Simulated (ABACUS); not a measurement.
**Single-point calculation at one volume of an equation of state, with input and output: KTaO3 (part 1 of 2)**

System: KTaO3 (5 atoms in the cell).
Method: Kohn-Sham DFT of a periodic cell, PBEsol, PseudoDojo NC SR 0.4.1 PBEsol standard, no spin polarisation (ABACUS 3.10.1).

The structure derives from an entry of the Crystallography Open Database. It belongs to a series of runs on one base structure; here: volume scaled by 0.98.

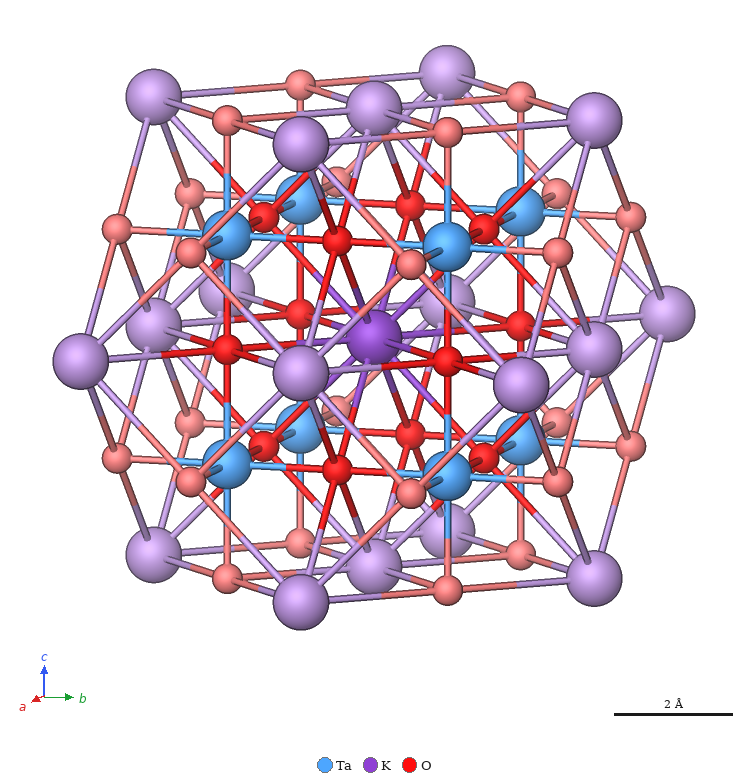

*The structure (ball-and-stick view of the cell of the calculation, seen slightly off an axis; neighbours outside the cell are drawn fainter). An atom can appear more than once, as a periodic image.*

The input:
```
INPUT_PARAMETERS
suffix              KTaO3
calculation         scf
basis_type          pw
pseudo_dir          ./
symmetry            1
dft_functional      pbesol
ecutwfc             84
pseudo_rcut         7
nspin               1
nbands              24
ks_solver           dav
smearing_method     fd
smearing_sigma      0.00367493
scf_thr             1e-08
scf_nmax            100
mixing_type         broyden
mixing_beta         0.7
cal_force           1
cal_stress          1
kpar                4
```

File STRU:
```
ATOMIC_SPECIES
Ta 180.9479 Ta.upf
K 39.0983 K.upf
O 15.9990 O.upf

LATTICE_CONSTANT
1.8897261246

LATTICE_VECTORS
3.9615320794 0.0000000000 0.0000000000
0.0000000000 3.9615320794 0.0000000000
0.0000000000 0.0000000000 3.9615320794

ATOMIC_POSITIONS
Direct

Ta
0.0
1
0.0000000000 0.0000000000 0.0000000000 1 1 1

K
0.0
1
0.5000000000 0.5000000000 0.5000000000 1 1 1

O
0.0
3
0.0000000000 0.0000000000 0.5000000000 1 1 1
0.0000000000 0.5000000000 0.0000000000 1 1 1
0.5000000000 0.0000000000 0.0000000000 1 1 1
```

File KPT:
```
K_POINTS
0
Gamma
7 7 7 0 0 0
```

Machine: 4 threads of AMD EPYC (Zen 5), 16 GiB of memory available, shared host.

Command:
```bash
OMP_NUM_THREADS=1 mpirun -np 4 abacus > log
```

Log:
```
ABACUS v3.10.1

               Atomic-orbital Based Ab-initio Computation at UStc

 ------------------------------------------------------------------------------------

 READING GENERAL INFORMATION
                           global_out_dir = OUT.KTaO3/
                           global_in_card = INPUT
                               pseudo_dir = ./
                              orbital_dir =
                                    DSIZE = 4
                                    GSIZE = 1

 READING UNITCELL INFORMATION
                                    ntype = 3
                  lattice constant (Bohr) = 1.88973
              lattice constant (Angstrom) = 1

 READING ATOM TYPE 1
                               atom label = Ta
                      L=0, number of zeta = 1
                      L=1, number of zeta = 1
                      L=2, number of zeta = 1
             number of atom for this type = 1

 READING ATOM TYPE 2
                               atom label = K
                      L=0, number of zeta = 1
                      L=1, number of zeta = 1
                      L=2, number of zeta = 1
             number of atom for this type = 1

 READING ATOM TYPE 3
                               atom label = O
                      L=0, number of zeta = 1
                      L=1, number of zeta = 1
                      L=2, number of zeta = 1
             number of atom for this type = 3

                        TOTAL ATOM NUMBER = 5
DIRECT COORDINATES
    atom                   x                   y                   z     mag                  vx                  vy                  vz
taud_Ta1            0.0000000000        0.0000000000        0.0000000000  0.0000        0.0000000000        0.0000000000        0.0000000000
taud_K1            0.5000000000        0.5000000000        0.5000000000  0.0000        0.0000000000        0.0000000000        0.0000000000
taud_O1            0.0000000000        0.0000000000        0.5000000000  0.0000        0.0000000000        0.0000000000        0.0000000000
taud_O2            0.0000000000        0.5000000000        0.0000000000  0.0000        0.0000000000        0.0000000000        0.0000000000
taud_O3            0.5000000000        0.0000000000        0.0000000000  0.0000        0.0000000000        0.0000000000        0.0000000000

                          Volume (Bohr^3) = 419.552
                             Volume (A^3) = 62.1712

 Lattice vectors: (Cartesian coordinate: in unit of a_0)
             +3.96153                  +0                  +0
                   +0            +3.96153                  +0
                   +0                  +0            +3.96153
 Reciprocal vectors: (Cartesian coordinate: in unit of 2 pi/a_0)
            +0.252428                  -0                  +0
                   -0           +0.252428                  -0
                   +0                  -0           +0.252428
 The esolver type has been set to : ksdft_pw

                PAO radial cut off (Bohr) = 7

 Read in pseudopotential file is Ta.upf
                     pseudopotential type = NC
          exchange-correlation functional = PBESOL
                 nonlocal core correction = 1
                        valence electrons = 13
                                     lmax = 3
                           number of zeta = 4
                     number of projectors = 8
                           L of projector = 0
                           L of projector = 0
                           L of projector = 1
                           L of projector = 1
                           L of projector = 2
                           L of projector = 2
                           L of projector = 3
                           L of projector = 3
                PAO radial cut off (Bohr) = 7

 Read in pseudopotential file is K.upf
                     pseudopotential type = NC
          exchange-correlation functional = PBESOL
                 nonlocal core correction = 1
                        valence electrons = 9
                                     lmax = 2
                           number of zeta = 3
                     number of projectors = 6
                           L of projector = 0
                           L of projector = 0
                           L of projector = 1
                           L of projector = 1
                           L of projector = 2
                           L of projector = 2
                PAO radial cut off (Bohr) = 7

 Read in pseudopotential file is O.upf
                     pseudopotential type = NC
          exchange-correlation functional = PBESOL
                 nonlocal core correction = 1
                        valence electrons = 6
                                     lmax = 2
                           number of zeta = 2
                     number of projectors = 5
                           L of projector = 0
                           L of projector = 0
                           L of projector = 1
                           L of projector = 1
                           L of projector = 2
     initial pseudo atomic orbital number = 27

 SETUP THE ELECTRONS NUMBER
            electron number of element Ta = 13
      total electron number of element Ta = 13
             electron number of element K = 9
       total electron number of element K = 9
             electron number of element O = 6
       total electron number of element O = 18
            AUTOSET number of electrons:  = 40
                           occupied bands = 20
                                   NBANDS = 24
                                   NLOCAL = 45

%%%%%%%%%%%%%%%%%%%%%%%%%%%%%%%%%%%%%%%%%%%%%%%%%%%%%%%%%%%%%%%%%%%%%%%%%%%%%%%%%%%%%%%%%%%%%%%%%%%%%%%%%%
 Warning: the number of valence electrons in pseudopotential > 5 for Ta: [Xe] 4f14 5d3 6s2
 Warning: the number of valence electrons in pseudopotential > 1 for K: [Ar] 4s1
 Pseudopotentials with additional electrons can yield (more) accurate outcomes, but may be less efficient.
 If you're confident that your chosen pseudopotential is appropriate, you can safely ignore this warning.
%%%%%%%%%%%%%%%%%%%%%%%%%%%%%%%%%%%%%%%%%%%%%%%%%%%%%%%%%%%%%%%%%%%%%%%%%%%%%%%%%%%%%%%%%%%%%%%%%%%%%%%%%%

 SETUP THE PLANE WAVE BASIS
 energy cutoff for charge/potential (unit:Ry) = 336
            fft grid for charge/potential = [ 45, 45, 45 ]
                        fft grid division = [ 1, 1, 1 ]
        big fft grid for charge/potential = [ 45, 45, 45 ]
                                     nbxx = 91125
                                     nrxx = 91125

 SETUP PLANE WAVES FOR CHARGE/POTENTIAL
                    number of plane waves = 43507
                         number of sticks = 1481

 PARALLEL PW FOR CHARGE/POTENTIAL
     PROC   COLUMNS(POT)             PW
        1           1481          43507
 --------------- sum -------------------
        1           1481          43507
                            number of |g| = 399
                                  max |g| = 30.2669
                                  min |g| = 0

----------- Double Check Mixing Parameters Begin ------------
mixing_type: broyden
mixing_beta: 0.7
mixing_gg0: 1
mixing_gg0_min: 0.1
mixing_ndim: 8
----------- Double Check Mixing Parameters End ------------

 LATTICE VECTORS: (CARTESIAN COORDINATE: IN UNIT OF A0)
             +3.96153                  +0                  +0
                   +0            +3.96153                  +0
                   +0                  +0            +3.96153
                       right hand lattice = 1
                                   NORM_A = 3.96153
                                   NORM_B = 3.96153
                                   NORM_C = 3.96153
                           ALPHA (DEGREE) = 90
                           BETA  (DEGREE) = 90
                           GAMMA (DEGREE) = 90

 The lattice vectors have been changed (STRU_SIMPLE.cif)

(for optimal symmetric configuration:)
                             BRAVAIS TYPE = 1
                     BRAVAIS LATTICE NAME = 01. Cubic P (simple)
                                    ibrav = 1
                                    IBRAV = 1
                                  BRAVAIS = SIMPLE CUBIC
                       LATTICE CONSTANT A = 3.96153
Original cell was already a primitive cell.
                        ROTATION MATRICES = 48
              PURE POINT GROUP OPERATIONS = 48
                   SPACE GROUP OPERATIONS = 48
                              POINT GROUP = O_h
               POINT GROUP IN SPACE GROUP = O_h

 SETUP K-POINTS
                                    nspin = 1
                   Input type of k points = Monkhorst-Pack(Gamma)
                                   nkstot = 343
                       right hand lattice = 1
(for reciprocal lattice: )
                             BRAVAIS TYPE = 1
                     BRAVAIS LATTICE NAME = 01. Cubic P (simple)
                                    ibrav = 1
                       right hand lattice = 1
(for k-lattice: )
                             BRAVAIS TYPE = 1
                     BRAVAIS LATTICE NAME = 01. Cubic P (simple)
                                    ibrav = 1
                       right hand lattice = 1
                        ROTATION MATRICES = 48
                               nkstot_ibz = 20
K-POINTS REDUCTION ACCORDING TO SYMMETRY
     IBZ    DIRECT_X    DIRECT_Y    DIRECT_Z  WEIGHT  ibz2bz
       1  0.00000000  0.00000000  0.00000000  0.0029       0
       2  0.14285714  0.00000000  0.00000000  0.0175       1
       3  0.28571429  0.00000000  0.00000000  0.0175       2
       4  0.42857143  0.00000000  0.00000000  0.0175       3
       5  0.14285714  0.14285714  0.00000000  0.0350       8
       6  0.28571429  0.14285714  0.00000000  0.0700       9
       7  0.42857143  0.14285714  0.00000000  0.0700      10
       8  0.28571429  0.28571429  0.00000000  0.0350      16
       9  0.42857143  0.28571429  0.00000000  0.0700      17
      10  0.42857143  0.42857143  0.00000000  0.0350      24
      11  0.14285714  0.14285714  0.14285714  0.0233      57
      12  0.28571429  0.14285714  0.14285714  0.0700      58
      13  0.14285714  0.14285714  0.42857143  0.0700      59
      14  0.28571429  0.14285714  0.28571429  0.0700      65
      15  0.42857143  0.28571429  0.14285714  0.1399      66
      16  0.42857143  0.42857143  0.14285714  0.0700      73
      17  0.28571429  0.28571429  0.28571429  0.0233     114
      18  0.42857143  0.28571429  0.28571429  0.0700     115
      19  0.42857143  0.28571429  0.42857143  0.0700     122
      20  0.42857143  0.42857143  0.42857143  0.0233     171

                               nkstot now = 20
[... K-POINTS DIRECT COORDINATES: 20 rows ...]

           k-point number in this process = 5
       minimum distributed K point number = 5
[... stars of the k points ...]

[... K-POINTS CARTESIAN COORDINATES: 5 rows ...]

[... K-POINTS DIRECT COORDINATES: 5 rows ...]

 SETUP PLANE WAVES FOR WAVE FUNCTIONS
     energy cutoff for wavefunc (unit:Ry) = 84
              fft grid for wave functions = [ 45, 45, 45 ]
                    number of plane waves = 6043
                         number of sticks = 405

 PARALLEL PW FOR WAVE FUNCTIONS
     PROC   COLUMNS(POT)             PW
        1            405           6043
 --------------- sum -------------------
        1            405           6043

 SETUP NONLOCAL PSEUDOPOTENTIALS IN PLANE WAVE BASIS
 Ta non-local projectors:
 projector 1 L=0
 projector 2 L=0
 projector 3 L=1
 projector 4 L=1
 projector 5 L=2
 projector 6 L=2
 projector 7 L=3
 projector 8 L=3
 K non-local projectors:
 projector 1 L=0
 projector 2 L=0
 projector 3 L=1
 projector 4 L=1
 projector 5 L=2
 projector 6 L=2
 O non-local projectors:
 projector 1 L=0
 projector 2 L=0
 projector 3 L=1
 projector 4 L=1
 projector 5 L=2
      TOTAL NUMBER OF NONLOCAL PROJECTORS = 89

 Init Non-Local PseudoPotential table :
 Init Non-Local-Pseudopotential done.

                                     npwx = 5458
```
